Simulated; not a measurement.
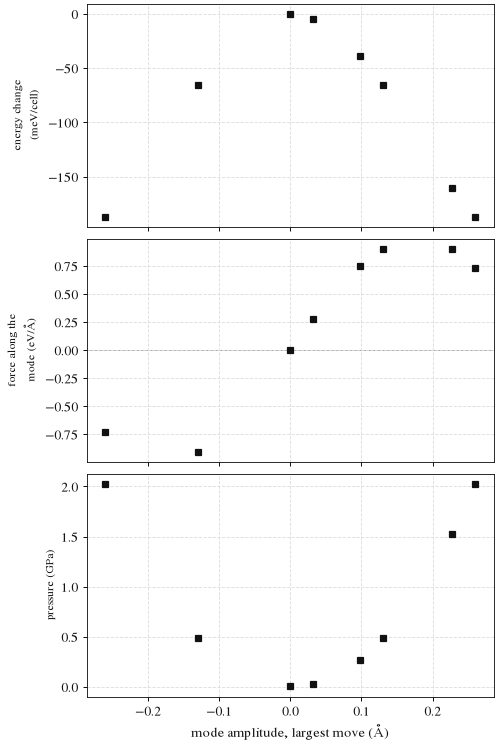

The plot gives the computed energy change, force along the mode and pressure against mode amplitude for LiNbO₃, space group R-3c (No. 167).

Starting cell:
```xyz
10
Lattice="2.5924 1.4967 4.5628 -2.5924 1.4967 4.5628 0.0000 -2.9934 4.5628" Properties=species:S:1:pos:R:3 pbc="T T T"
Li    0.0000    0.0000    3.4221
Li    0.0000    0.0000   10.2663
Nb    0.0000    0.0000    0.0000
Nb    0.0000    0.0000    6.8442
O    -0.6300   -1.4967    5.7035
O     1.6112    0.2027    5.7035
O    -0.9812    1.2940    5.7035
O     0.6300    1.4967    7.9849
O    -1.6112   -0.2027    7.9849
O     0.9812   -1.2940    7.9849
```

Displacement pattern for amplitude 1 (x, y, z for each atom, in the order of the cell):
```csv
atom,x,y,z
Li1,0.00,0.00,1.00
Li2,0.00,0.00,1.00
Nb3,0.00,0.00,0.21
Nb4,0.00,0.00,0.21
O5,0.00,0.04,-0.55
O6,-0.03,-0.02,-0.55
O7,0.03,-0.02,-0.55
O8,0.00,0.04,-0.55
O9,-0.03,-0.02,-0.55
O10,0.03,-0.02,-0.55
```

Method: a normal mode of the cell frozen into a crystal at growing amplitude, by plane-wave density functional theory with PAW datasets, free energies less that of the undisturbed cell, pressure positive in compression; scalar-relativistic. Level: r2SCAN, no spin polarisation.

wave cutoff 500 eV; k mesh 6×6×6; occupations Gaussian; smearing width 0.05 eV; k shift (0, 0, 0) (mesh steps); start relaxed.

The points at mode amplitude −0.195, −0.065, 0.13 and 0.26 follow from computed ones by symmetry.

The points at mode amplitude −0.1950 Å, −0.0650 Å, 0.0650 Å, 0.1625 Å and 0.1950 Å are left out of the plot. What values does the calculation give there?

```csv
"mode amplitude, largest move (Å)",energy change (meV/cell),force along the mode (eV/Å),pressure (GPa)
-0.1950,-129.1,-0.99,1.108
-0.0650,-17.8,-0.53,0.120
0.0650,-17.8,0.53,0.120
0.1625,-96.7,0.99,0.760
0.1950,-129.1,0.99,1.108
```

Run times: 9 of the runs behind this (r2SCAN single point; inputs of 10 atoms) needed 6 to 10 s of wall time each (median 7.3 s), on 2 threads of Intel Xeon 6975P-C (Granite Rapids) or Intel Xeon Platinum 8488C (Sapphire Rapids). Launch command: `dft run input.yaml --threads 2 --pin off --max-ram 5120MiB --backend cpu --events-out ev --progress --plain --runs-dir out`. The hosts were shared, and the program was a development build.
